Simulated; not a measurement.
System: antifluorite-type Mg2Si, space group Fm-3m (No. 225), 3 atoms in the primitive cell, in a cell relaxed beforehand; cubic a = 6.339 Å. Here all lengths are changed by ±0.5 %, and the atoms are carried along without relaxing. Level of theory: r2SCAN, all-electron LAPW, no spin polarisation, no spin-orbit coupling, 6×6×6 k mesh, fixed occupations.

Unstrained, the conduction levels that are followed lie 0.44 eV (X), 1.75 eV (L) and 2.50 eV (Γ) above the valence top at Γ.

Question: How will the band edges respond?

Answer: For each 1 % of strain: +33 meV at X, −123 meV at L and −193 meV at Γ. Over dlnV = 3 % that gives deformation potentials of +1.1 eV at X, −4.1 eV at L and −6.4 eV at Γ, against the valence top.

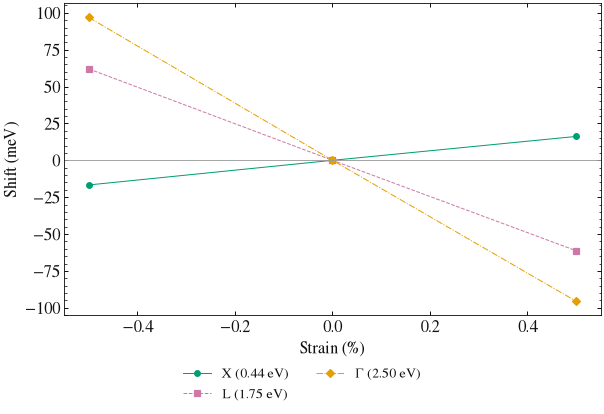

Shifts of the lowest conduction level at the points named, against the centre of the valence top at Γ (unstrained energies in the legend).

LDA, GGA and most meta-GGA functionals understate gaps.

Run times: 3 timed runs behind this (inputs of 3 atoms) took 3.5 to 3.6 s of wall time each, on 2 threads of Arm Neoverse V1. The hosts were shared, so the times are rough. The program was a development build.
